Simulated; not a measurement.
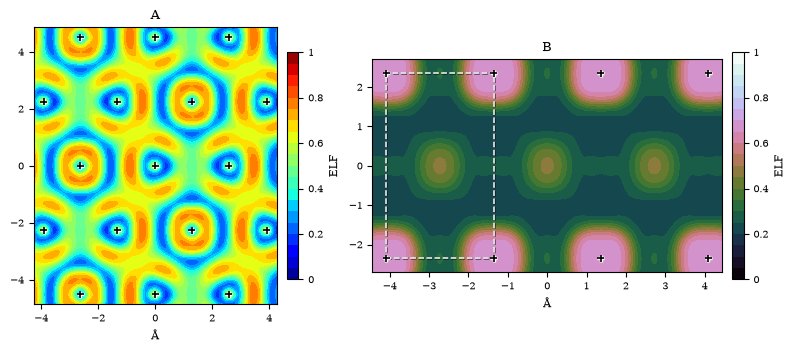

The electron localisation function of 2 systems, each on a plane through atoms (crosses mark nuclei in the plane).

All numbers below come from an electronic-structure code, DFT PBEsol, scalar-relativistic, plane waves, PAW.

System 1: Pt, the (010) plane of the conventional cell. Space group P6₃/mmc; a cell that goes back to a database of computed crystals (as listed there, or changed since), not necessarily the ambient phase.

```
Pt
1.0
     2.72517    0.00000    0.00000
    -1.36258    2.36007    0.00000
     0.00000    0.00000    4.70681
Pt
2
Direct
  0.66667 0.33333 0.75000
  0.33333 0.66667 0.25000
```

System 2: Si₂Mo, the (11̄0) plane of the conventional cell. Space group I4/mmm; computed without spin polarisation.

```cif
data_structure
_symmetry_space_group_name_H-M 'P 1'
_symmetry_Int_Tables_number 1
_cell_length_a 3.1901
_cell_length_b 3.1901
_cell_length_c 7.8214
_cell_angle_alpha 90.000
_cell_angle_beta 90.000
_cell_angle_gamma 90.000
_cell_volume 79.59
loop_
_atom_site_label
_atom_site_type_symbol
_atom_site_fract_x
_atom_site_fract_y
_atom_site_fract_z
_atom_site_occupancy
Si1 Si 0.00000 0.00000 0.33506 1
Si2 Si 0.50000 0.50000 0.83506 1
Si3 Si 0.00000 0.00000 0.66494 1
Si4 Si 0.50000 0.50000 0.16494 1
Mo1 Mo 0.00000 0.00000 0.00000 1
Mo2 Mo 0.50000 0.50000 0.50000 1
```

Question: Match each panel to its system.

Answer: Panel A is system 2, Si₂Mo: the plane holds Si and Mo. Si–Mo (2.60 Å): the ELF peaks at about 0.70 in the valence shell of Si, 0.9 Å from its nucleus, and is about 0.40 at the midpoint. Panel B is system 1, Pt: the plane holds Pt. Pt–Pt (2.73 Å): the ELF is about 0.30 at the midpoint; no shared electron pair shows on this line.

Wall times: PBEsol single point (2 atoms), 27 s; PBEsol cell relaxation (3 atoms), 3.2 min. They ran on one thread of Arm Neoverse N1. Launch command: `dft run input.yaml --threads 1 --pin off --max-ram 2560MiB --backend cpu --events-out ev --progress --plain --runs-dir out`. This isn't a like-for-like benchmark. The hosts were shared, and the program was a development build.
